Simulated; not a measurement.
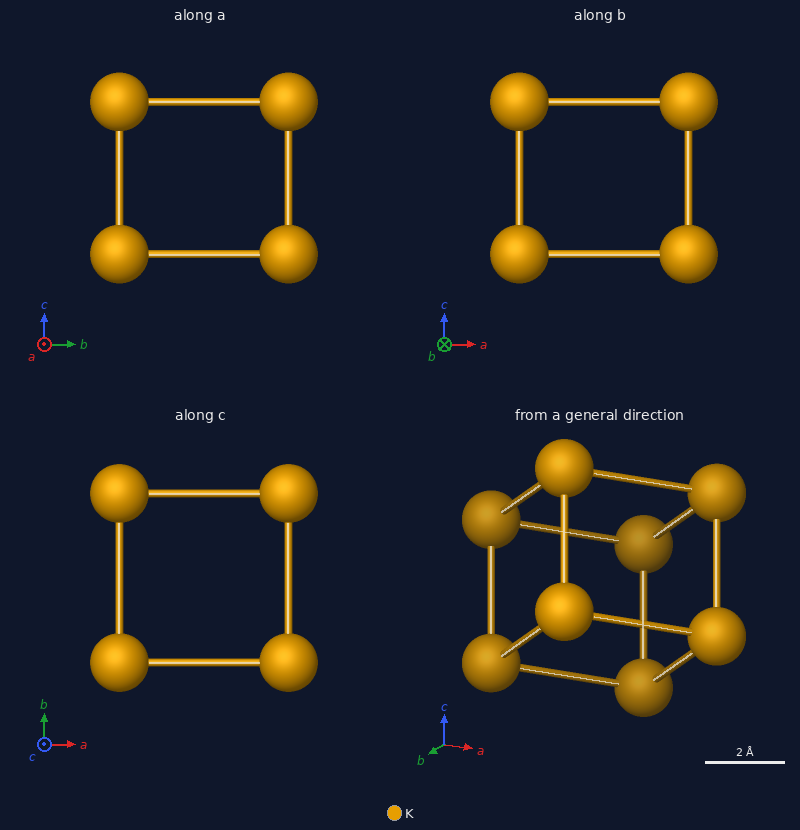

Crystal structure, ball-and-stick style, seen along the a axis, along the b axis, along the c axis and from a general direction. Lines trace the edges of the conventional unit cell.

Bonds shown: K–K up to 4.34 Å (cut-off distances).

Q: How many atoms are there in one cell?

A: 1 (potassium), counting shared atoms by their share.

Q: State the lattice type.

A: Primitive tetragonal.

Q: State the space group and its number.

A: P4/mmm (No. 123), with K on 1a.

It derives from a structure listed in the Materials Project. The cell was then strained or its atoms displaced on purpose. It was run through an electronic-structure code as a DFT input.

Cost: the PBEsol single point behind this took 5.3 s of wall time on one thread (processor not recorded). The program was a development build.
